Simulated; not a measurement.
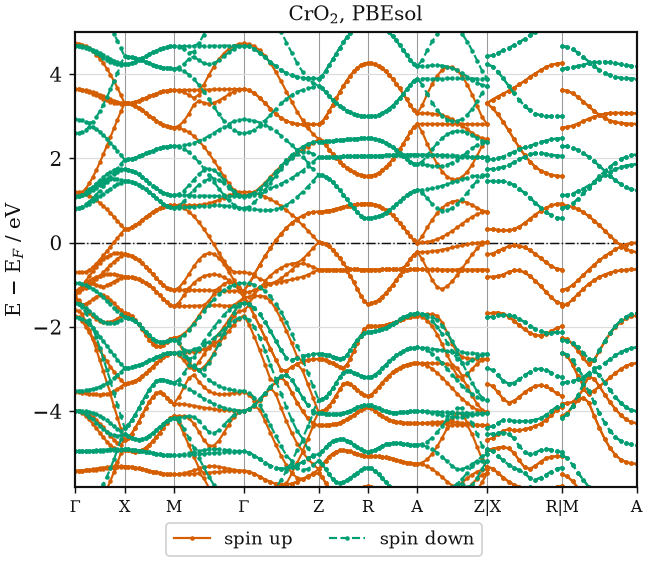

Band structure. Energies are counted from the Fermi level.

System: rutile-type CrO₂, space group P4_2/mnm, 6 atoms in the cell; a = 4.421 Å, c = 2.917 Å (tetragonal axes).

Computed with an electronic-structure code: PBEsol, built-in PAW, collinear spin, ferromagnetic start, no spin-orbit coupling, 6×6×9 k mesh, 420 eV cutoff, Fermi-Dirac smearing of 0.05 eV.

Q: What kind of electronic state is this?

A: A half-metal: spin-up bands cross the Fermi level, while the spin-down bands leave a gap of 1.53 eV along the path around it. The cell's moment is 4.0 μB, a whole number as a half-metal requires.

Q: Which levels at Γ lie nearest to the Fermi level?

A: At Γ the nearest levels lie 0.70 eV below and 0.81 eV above the Fermi level.

The run ends ferromagnetic, with 4.00 μB a cell. Semilocal functionals often make such compounds metallic where correlation or magnetic order opens a gap, which also shifts bond lengths. The magnetic state is the one that this start led to; another may lie lower. The PAW data sets were made with another functional. The cell is at −6 GPa in this functional.

Cost: the PBEsol band structure behind this (6 atoms in its input) needed 24 s (wall time) on 2 threads of Arm Neoverse V1, with a peak memory of 0.5 GiB. Command: `dft run input.yaml --threads 2 --pin off --max-ram 5632MiB --backend cpu --events-out ev --progress --plain --runs-dir out`. The host was shared, and the program was a development build.
